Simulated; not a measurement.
System: AlNi₃, space group Pm-3m (No. 221).

Structure:
```yaml
crystal:
  lattice:
    - [3.52305, 0.00000, 0.00000]
    - [0.00000, 3.52305, 0.00000]
    - [0.00000, 0.00000, 3.52305]
  atoms:
    - { symbol: Ni, position: [0.50000, 0.50000, 0.00000] }
    - { symbol: Ni, position: [0.50000, 0.00000, 0.50000] }
    - { symbol: Ni, position: [0.00000, 0.50000, 0.50000] }
    - { symbol: Al, position: [0.00000, 0.00000, 0.00000] }
```

Calculation: plane-wave DFT, collinear spins; energies at scaled volumes of the given cell, shape and fractions fixed, counted from the fit's minimum, third-order Birch-Murnaghan fit. Level: PBEsol, collinear spin.

k mesh 8×8×8; occupations Fermi–Dirac; smearing width 0.05 eV; potentials built-in PAW; wave cutoff 420 eV; density cutoff 1680 eV.

What does the calculation give for the energy against volume? The volume takes the values 10.28, 10.49, 10.71, 10.93, 11.15, 11.37, 11.59 Å³/atom.

A third-order Birch–Murnaghan fit gives V0 = 10.90 Å³/atom, B0 = 203 GPa and B′ = 4.6. The energy is 24.95 meV/atom at volume 10.28 Å³/atom and 24.80 meV/atom at 11.59 Å³/atom; the lowest computed point is at volume 10.93 Å³/atom (0.07 meV/atom), and no other minimum shows.

| volume (Å³/atom) | energy (meV/atom) |
| --- | --- |
| 10.28 | 24.95 |
| 10.49 | 10.06 |
| 10.71 | 2.02 |
| 10.93 | 0.07 |
| 11.15 | 3.60 |
| 11.37 | 12.01 |
| 11.59 | 24.80 |

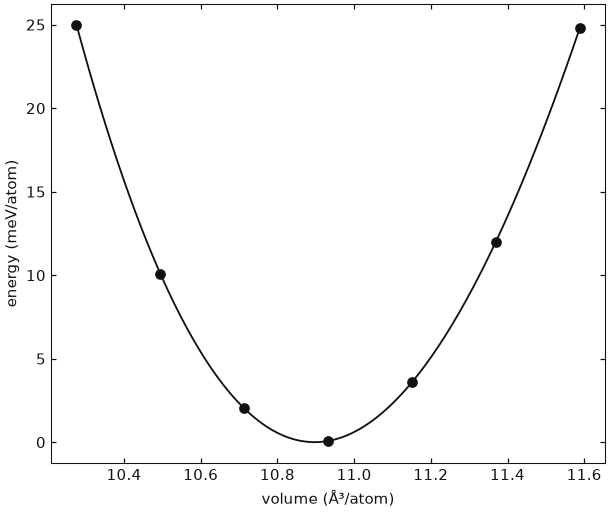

Time and hardware: a run of the PBEsol equation of state behind this (4 atoms in its input) took 56 s on one thread of Intel Xeon at 2.3 GHz. The host was shared, and the program was a development build.
